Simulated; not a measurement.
**A series of single points on SnO$_{2}$**

System: SnO$_{2}$ (C222₁, 6 atoms in the cell).
Method: DFT PBE+D3(BJ), scalar-relativistic, plane waves, PAW, no spin polarisation.

The 6 runs differ only in the geometry, by a shift of atoms along one path in a fixed cell. The shift s is measured from run 4: O4 moves along the Cartesian direction (1.00, 0.00, 0.00), and Sn1, Sn2, O3, O5 and O6 with it in fixed proportion. The structure derives from a Materials Project entry.

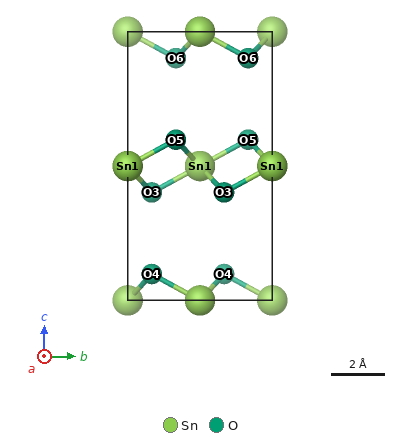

Figure 1. The structure of run 4 (ball-and-stick view of the cell 2 times as large as that of the calculation, set on its symmetry axes, along the a axis; atoms are numbered from 1 in the order of the input).

## Input of run 4
```yaml
crystal:
  lattice:
    - [3.184527018, 0.0, 0.0]
    - [-1.592263509, 2.7578812966, 0.0]
    - [0.0, 0.0, 10.2472985135]
  atoms:
    - { symbol: Sn, position: [-0.1169759215, 0.0, 0.5] }
    - { symbol: Sn, position: [0.1169759215, 0.0, 0.0] }
    - { symbol: O, position: [0.5482055332, 0.3333333333, 0.4017901351] }
    - { symbol: O, position: [0.7851278001, 0.3333333333, 0.0982098649] }
    - { symbol: O, position: [0.2148721999, 0.6666666667, 0.5982098649] }
    - { symbol: O, position: [0.4517944668, 0.6666666667, 0.9017901351] }
basis:
  ecutwfc: 520.0
kpoints:
  mp_grid: { grid: [12, 12, 4] }
hamiltonian:
  xc: pbe
  dispersion: d3bj
scf:
  occupations: { method: gaussian, width: 0.05 }
output:
  forces: true
  stress: true
  eigenvalues: true
```

Command:
```bash
dft run input.yaml --threads 2 --pin off --max-ram 4096MiB --backend cpu --events-out ev --progress --plain --runs-dir out
```

Run 2 differs from it as follows:
```diff
-    - { symbol: Sn, position: [-0.1169759215, 0.0, 0.5] }
-    - { symbol: Sn, position: [0.1169759215, 0.0, 0.0] }
-    - { symbol: O, position: [0.5482055332, 0.3333333333, 0.4017901351] }
-    - { symbol: O, position: [0.7851278001, 0.3333333333, 0.0982098649] }
-    - { symbol: O, position: [0.2148721999, 0.6666666667, 0.5982098649] }
-    - { symbol: O, position: [0.4517944668, 0.6666666667, 0.9017901351] }
+    - { symbol: Sn, position: [-0.0389919738, 0.0, 0.5] }
+    - { symbol: Sn, position: [0.0389919738, 0.0, 0.0] }
+    - { symbol: O, position: [0.6271796222, 0.3333333333, 0.4017901351] }
+    - { symbol: O, position: [0.7061537111, 0.3333333333, 0.0982098649] }
+    - { symbol: O, position: [0.2938462889, 0.6666666667, 0.5982098649] }
+    - { symbol: O, position: [0.3728203778, 0.6666666667, 0.9017901351] }
```

## Results, with one run withheld

```tsv
run	shift s of O4 (Å)	free energy per atom, from the lowest run given (meV)	pressure (GPa)	gap on the mesh (eV)	force along the path (eV/Å)
1	−0.3772	9.88	3.62	2.24	0.000
2	−0.2515	?	?	?	?
3	−0.1257	7.35	3.55	2.27	0.110
4	0.0000	4.77	3.49	2.30	0.131
5	0.1257	2.10	3.42	2.33	0.119
6	0.2515	0.00	3.37	2.36	0.078
```

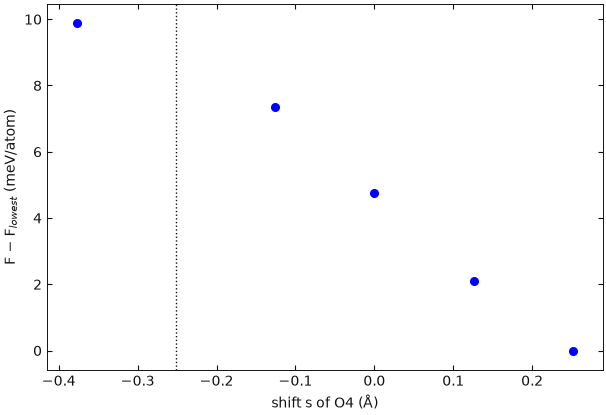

Figure 2. Free energy per atom of the runs given; the dotted line marks run 2.

What should run 2 give?

A cubic polynomial in the coordinate, fitted to the 5 runs given, misses them by at most 0.01 meV per atom. With x = s + 0.0251, it reads F = 5.3047 − 21.491 x − 5.9464 x² + 51.653 x³ (meV per atom). At run 2 it gives 9.27 meV per atom, and the run itself gives 9.21. The slope of the fit gives a force −dF/ds of 0.065 eV/Å along the path (summed over the atoms that move), and the printed forces give 0.063 eV/Å. The fit has no minimum inside this range. The gap on the mesh goes, without turning, from 2.24 eV in run 1 to 2.36 eV in run 6; run 2 has 2.25 eV. These are gaps of this functional on this mesh, which can miss the band edges; they aren't the measured gap.

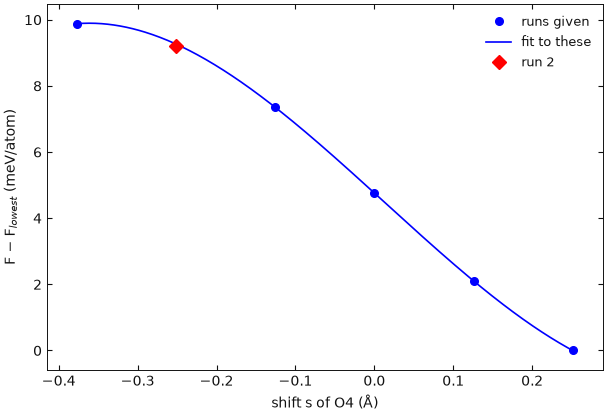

Figure 3. The fit and the withheld run.

## Output, shortened to warnings, some set-up lines, iterations and results (run 2)
```
Basis set: ecut = 520 eV, 2409 PW (Γ), exchange–correlation on 48×48×160 points (8 copies of the dense FFT grid, shifted against one another)
Symmetry: 4 space group operations
k-points: 129 of 576 (time reversal used)
Initial density: superposition of atomic densities (neutral atoms: chi_scale 0, normalization atom), corrected by the library's trained network
[...]
SCF iter   1: F=—  HF=-14317.984526 eV  |F-HF|=—  |Δ(HF+E_count)|=         —  Δρ=1.86e-3  dr2=1.14e-3  ethr=1.77e-3  ⟨swp⟩=6.7  Hψ=18742  notcnv=0
SCF iter   2: F=—  HF=-14317.986621 eV  |F-HF|=—  |Δ(HF+E_count)|=   2.09e-3  Δρ=9.47e-4  dr2=2.73e-4  ethr=2.18e-6  ⟨swp⟩=2.8  Hψ=8853  notcnv=0  defer=11
SCF iter   3: F=—  HF=-14317.987082 eV  |F-HF|=—  |Δ(HF+E_count)|=   4.61e-4  Δρ=2.25e-4  dr2=4.77e-5  ethr=5.25e-7  ⟨swp⟩=2.8  Hψ=7003  notcnv=0  defer=6
SCF iter   4: F=—  HF=-14317.987062 eV  |F-HF|=—  |Δ(HF+E_count)|=   1.96e-5  Δρ=7.87e-5  dr2=4.50e-6  ethr=9.18e-8  ⟨swp⟩=3.0  Hψ=7392  notcnv=0  defer=6
SCF iter   5: F=—  HF=-14317.987065 eV  |F-HF|=—  |Δ(HF+E_count)|=   2.77e-6  Δρ=3.01e-5  dr2=6.95e-7  ethr=8.66e-9  ⟨swp⟩=2.0  Hψ=6739  notcnv=0  defer=6
SCF iter   6: F=-14317.987066 eV  HF=-14317.987066 eV  |F-HF|=2.53e-8  |Δ(HF+E_count)|=   5.83e-7  Δρ=9.12e-6  dr2=5.64e-8  ethr=1.92e-10  ⟨swp⟩=8.1  Hψ=21039  notcnv=0
SCF 1 converged in 6 iterations: F = -14317.987066 eV  dr2 = 5.64e-8
SCF converged after 6 iterations
Free energy (F): -14317.987066 eV
Harris-Foulkes:  -14317.987066 eV  (|F-HF|=2.53e-8)
Internal energy: -14317.987066 eV  (E = F + TS)
E sigma→0 (E₀):  -14317.987066 eV
Fermi energy:    6.766977 eV
--- Per-component energies (eV) ---
  E_band       = -294.320133
  E_kinetic    = 1079.367472
  E_local      = -4515.896161  (includes V_loc(G=0)·N_el)
  E_nonlocal   = 133.870570
  E_hartree    = 2229.103498
  E_xc         = -1055.021124
  E_vxc        = -563.732582  (∫ρ·V_xc dr)
  E_paw        = -8926.181371  (= ΣΔE_a)
  E_vpaw       = -886.147879  (= ΣTr[D̂ρ^β])
  E_aug_tail   = 0.003053  (compensation charges beyond the density's cutoff)
  E_ewald      = -3262.218451
  E_disp       = -1.014552  (pairwise vdW)
  E_smearing   = -0.000000  (= −TS)
  E_closure    = -0.000000  (closes the sum)
  Σ components = -14317.987066   (vs F -14317.987066, Δ=0.00e0)
--- Forces (eV/Å), atoms counted from 1 ---
  atom   1  Sn    -0.02693356     0.00000000     0.00000000
  atom   2  Sn     0.02693356     0.00000000     0.00000000
  atom   3  O     -0.00245685    -0.00051952    -0.28841360
  atom   4  O      0.00245685    -0.00051952     0.28841360
  atom   5  O     -0.00245685     0.00051952     0.28841360
  atom   6  O      0.00245685     0.00051952    -0.28841360
  max |Σ_I F_I| component: 3.47e-18 eV/Å
--- Stress (GPa, compression-positive) ---
        4.369741       0.000000       0.000000
        0.000000       4.344517       0.000000
        0.000000       0.000000       2.082112
  P = ⅓ Tr σ = 3.5988 GPa (35.988 kbar)
```

Run times: 6 timed runs behind this (PBE+D3(BJ) single point; inputs of 6 atoms) took 6.5 to 26 s of wall time each (median 23 s), on 2 threads of Arm Neoverse V1. The hosts were shared with other jobs. The program was a development build.
